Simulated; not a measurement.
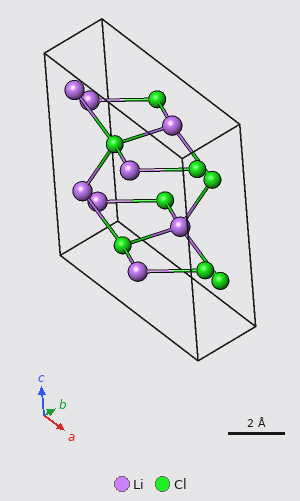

Starting frame of a dynamics run of a 16-atom cell of LiCl (set up in P6_3mc). A ball-and-stick model of the reduced simulation cell, seen slightly off an axis. Bonds to atoms that aren't drawn are left out. Lengths and directions refer to the drawn axes.

Level of theory: DFT PBE, scalar-relativistic, plane waves, PAW.

Input file:
```yaml
crystal:
  lattice:
    - [-4.0018602261, 0.0, 6.4818428698]
    - [-4.0018602261, 0.0, -6.4818428698]
    - [4.0018602262, -6.9314252364, 0.0]
  atoms:
    - { symbol: Li, position: [0.6046751667, 0.7286581667, 0.3333333333] }
    - { symbol: Li, position: [0.6046751667, 0.7286581667, 0.8333333333] }
    - { symbol: Li, position: [0.1046751667, 0.2286581667, 0.3333333333] }
    - { symbol: Li, position: [0.1046751667, 0.2286581667, 0.8333333333] }
    - { symbol: Li, position: [0.5213418333, 0.1453248333, 0.1666666667] }
    - { symbol: Li, position: [0.5213418333, 0.1453248333, 0.6666666667] }
    - { symbol: Li, position: [0.0213418333, 0.6453248333, 0.1666666667] }
    - { symbol: Li, position: [0.0213418333, 0.6453248333, 0.6666666667] }
    - { symbol: Cl, position: [0.4161586667, 0.9171746667, 0.3333333333] }
    - { symbol: Cl, position: [0.4161586667, 0.9171746667, 0.8333333333] }
    - { symbol: Cl, position: [0.9161586667, 0.4171746667, 0.3333333333] }
    - { symbol: Cl, position: [0.9161586667, 0.4171746667, 0.8333333333] }
    - { symbol: Cl, position: [0.8328253333, 0.8338413333, 0.1666666667] }
    - { symbol: Cl, position: [0.8328253333, 0.8338413333, 0.6666666667] }
    - { symbol: Cl, position: [0.3328253333, 0.3338413333, 0.1666666667] }
    - { symbol: Cl, position: [0.3328253333, 0.3338413333, 0.6666666667] }
basis:
  ecutwfc: 420
kpoints:
  mp_grid: { grid: [2, 2, 2], shift: [0.5, 0.5, 0.5] }
hamiltonian:
  xc: pbe
scf:
  occupations: { method: fermi_dirac, width: 0.1551 }
  lower_state_search: "off"
  convergence: { dr2_threshold: 1.0e-07 }
output:
  forces: true
  stress: true
md:
  timestep: 1.5
  n_steps: 55
  ensemble: nve
  temperature: 1800.0
  initial_velocities: maxwell_boltzmann
  seed: 70580
```

Launched with:
```bash
dft run input.yaml --threads 4 --pin off --max-ram 5120MiB --backend cpu --events-out ev --progress --plain --runs-dir out
```

Question: What does the trajectory do?

Answer: The mean temperature in the second half is 573 K (standard deviation 65 K). The first frame carries almost no forces, so kinetic energy first flows into potential energy: the temperature drops from 1800 to 518 K within 70 fs, and without a thermostat its mean stays below the start. The potential energy still changes at the end, so equilibrium isn't shown. The potential energy in the second half lies on average 149 meV per atom above the first frame. The mean pressure there is −0.5 GPa. In the second half of the run the atoms are, in the root-mean-square, this far from where they began (common drift taken out): Li 0.79 Å, Cl 0.50 Å. The run lasts only 82 fs, too short to tell vibration from diffusion.

Along the run (each row but the first and the last is the mean over the interval that it begins):

```json
{"time (fs)": "0.0", "potential energy (meV/atom)": "0.0", "T (K)": "1800", "p (GPa)": "-0.3"}
{"time (fs)": "7.5", "potential energy (meV/atom)": "33.2", "T (K)": "1526", "p (GPa)": "0.1"}
{"time (fs)": "15.0", "potential energy (meV/atom)": "74.3", "T (K)": "1189", "p (GPa)": "0.5"}
{"time (fs)": "22.5", "potential energy (meV/atom)": "98.1", "T (K)": "991", "p (GPa)": "0.5"}
{"time (fs)": "30.0", "potential energy (meV/atom)": "110.0", "T (K)": "893", "p (GPa)": "0.3"}
{"time (fs)": "37.5", "potential energy (meV/atom)": "125.5", "T (K)": "765", "p (GPa)": "0.1"}
{"time (fs)": "45.0", "potential energy (meV/atom)": "139.4", "T (K)": "651", "p (GPa)": "-0.1"}
{"time (fs)": "52.5", "potential energy (meV/atom)": "147.4", "T (K)": "584", "p (GPa)": "-0.3"}
{"time (fs)": "60.0", "potential energy (meV/atom)": "152.9", "T (K)": "539", "p (GPa)": "-0.6"}
{"time (fs)": "67.5", "potential energy (meV/atom)": "155.3", "T (K)": "520", "p (GPa)": "-0.8"}
{"time (fs)": "75.0", "potential energy (meV/atom)": "155.0", "T (K)": "522", "p (GPa)": "-0.8"}
{"time (fs)": "82.5", "potential energy (meV/atom)": "155.5", "T (K)": "518", "p (GPa)": "-0.8"}
```

The paths of the atoms:

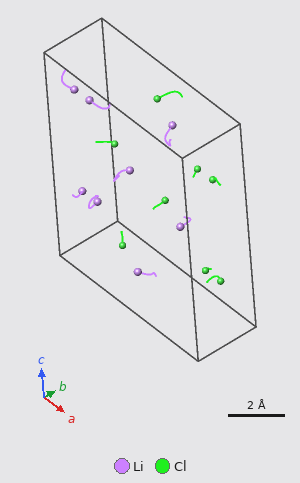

Cost: 69 s on 4 threads of Arm Neoverse V2 (shared host), peak memory 0.71 GiB.
